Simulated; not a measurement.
Consider MgH$_{4}$.

```xyz
10
Lattice="3.9141 0.0000 0.0000 0.0000 3.9141 0.0000 0.0000 0.0000 4.0126" Properties=species:S:1:pos:R:3 pbc="T T T"
Mg    0.0000    0.0000    0.0000
Mg    1.9571    1.9571    2.0063
H     1.9571    0.9770    0.0000
H     0.0000    2.9340    2.0063
H     0.0000    0.9801    2.0063
H     1.9571    2.9372    0.0000
H     0.9801    0.0000    2.0063
H     2.9372    1.9571    0.0000
H     0.9770    1.9571    0.0000
H     2.9340    0.0000    2.0063
```

Space group I4/mmm; a cell that goes back to a database of computed crystals (as listed there, or changed since), not necessarily the ambient phase.

Method: DFT PBE, scalar-relativistic, plane waves, PAW.

Predict the valence pseudo-density and electron localisation function between the atoms.

Mg–H (2.23 Å): ρ is about 0.11 e/Å³ halfway; the ELF climbs to about 1 towards the hydrogen.

Does the calculation give a band gap?

It is metallic or semimetallic at this level of theory: no gap opens.

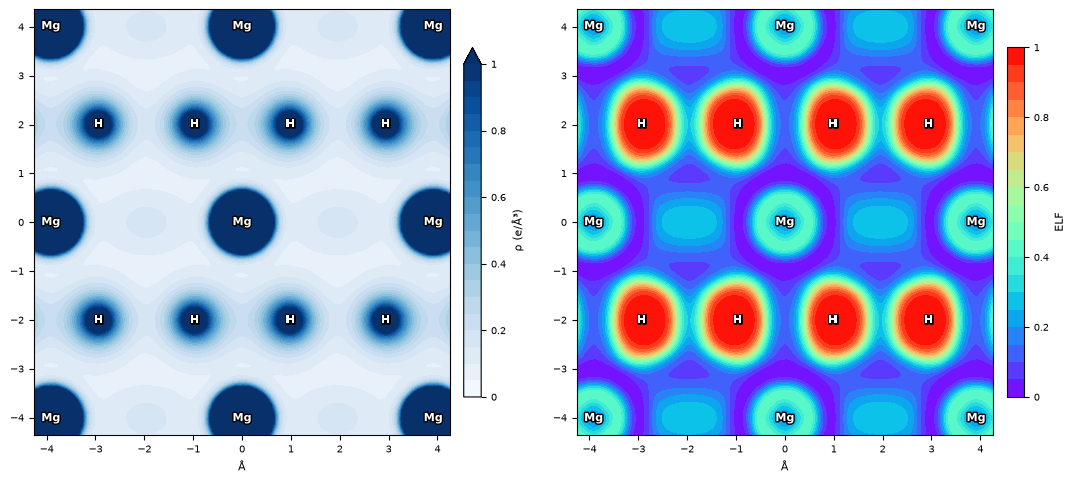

Computed valence pseudo-density and electron localisation function on the (100) plane of the conventional cell, in this order. 

In a PAW calculation such maps are meaningful between the atoms, not at the nuclei.

Cost: the PBE cell relaxation behind this (5 atoms in its input) took 6.1 s of wall time on 2 threads of Arm Neoverse V1, with a peak memory of 0.32 GiB. The command was `dft run input.yaml --threads 2 --pin off --max-ram 5120MiB --backend cpu --events-out ev --progress --plain --runs-dir out`. The host was shared, and the program was a development build.
